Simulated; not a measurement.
ZnTe

```xyz
8
Lattice="6.0700 0.0000 0.0000 0.0000 0.0000 -6.0700 0.0000 6.0700 0.0000" Properties=species:S:1:pos:R:3 pbc="T T T"
Te    4.5525    1.5175   -4.5525
Te    1.5175    4.5525   -4.5525
Te    1.5175    1.5175   -1.5175
Te    4.5525    4.5525   -1.5175
Zn    3.0350    0.0000   -3.0350
Zn    0.0000    3.0350   -3.0350
Zn    0.0000    0.0000    0.0000
Zn    3.0350    3.0350    0.0000
```

Space group F-43m; computed pressure about 3 GPa in this cell.

Theory: the program Kohn-Sham DFT of a periodic cell, PBE, built-in PAW.

In a PAW calculation such maps are meaningful between the atoms, not at the nuclei.

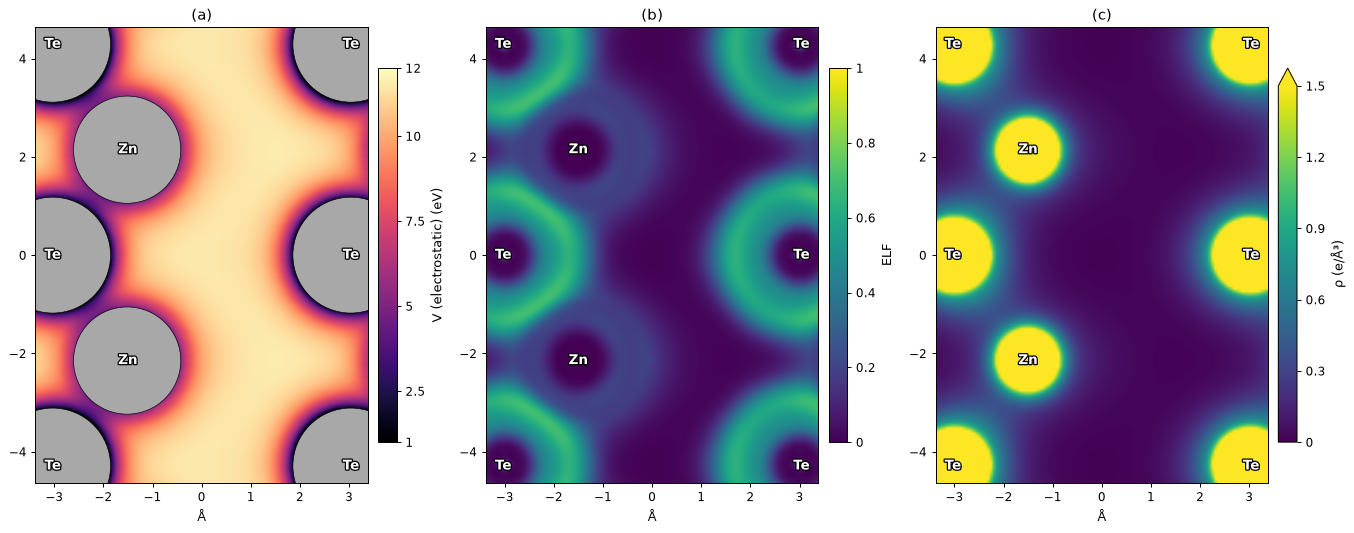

Figure 1. (a) electrostatic potential (local pseudopotential plus Hartree) felt by an electron; (b) electron localisation function; (c) valence electron density on the (101) plane of the conventional cell. Grey discs cover the atomic cores in the potential map.

> Describe what can be read from this map.

- Atoms in the plane: Te and Zn.
- Zn–Te (2.63 Å): the density is about 0.42 e/Å³ at the midpoint; the ELF peaks at about 0.70 in the valence shell of Te, 1.2 Å from its nucleus, and is about 0.65 at the midpoint.
- Between the atoms the lowest density in this plane is 0.01 e/Å³.
- Outside the cores the potential energy rises away from the atoms and is highest about 2.6 Å from the nearest atoms; its zero is arbitrary.

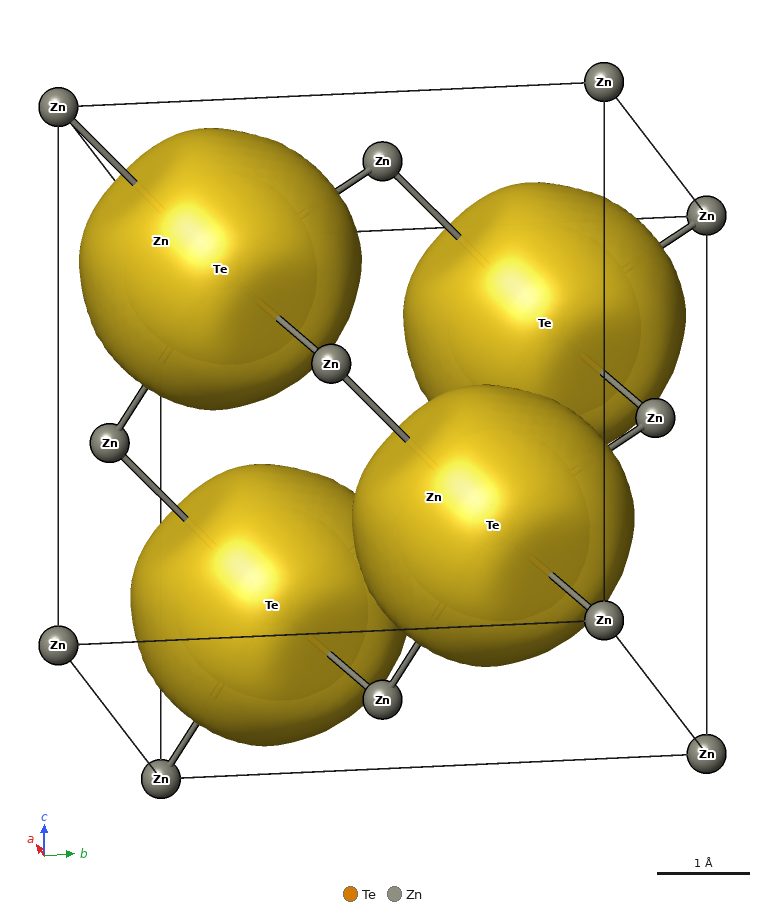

Figure 2. Isosurface of the ELF at 0.55 (yellow), seen at an oblique angle. Only the valence region is drawn (cores and ρ < 0.01 e/Å³ removed). Sticks mark near contacts.

> Where are the electrons localised?

The surface consists of four regions wrapped around Te (the valence shell of each), counted in one cell of 8 atoms. Regions shared between cells count once.

> Does the calculation make it a metal, or give it a gap?

It is gapped, with a Kohn–Sham gap of 1.3 eV on the k-point mesh (the band edges may lie off the mesh, which would make the gap smaller).

The PBE single point behind this (2 atoms in its input) took 3.7 s of wall time on 2 threads of Arm Neoverse V1, with a peak memory of 0.4 GiB. The command was `dft run input.yaml --threads 2 --pin off --max-ram 5120MiB --backend cpu --events-out ev --progress --plain --runs-dir out`. The host was shared, so the time is rough. The program was a development build.
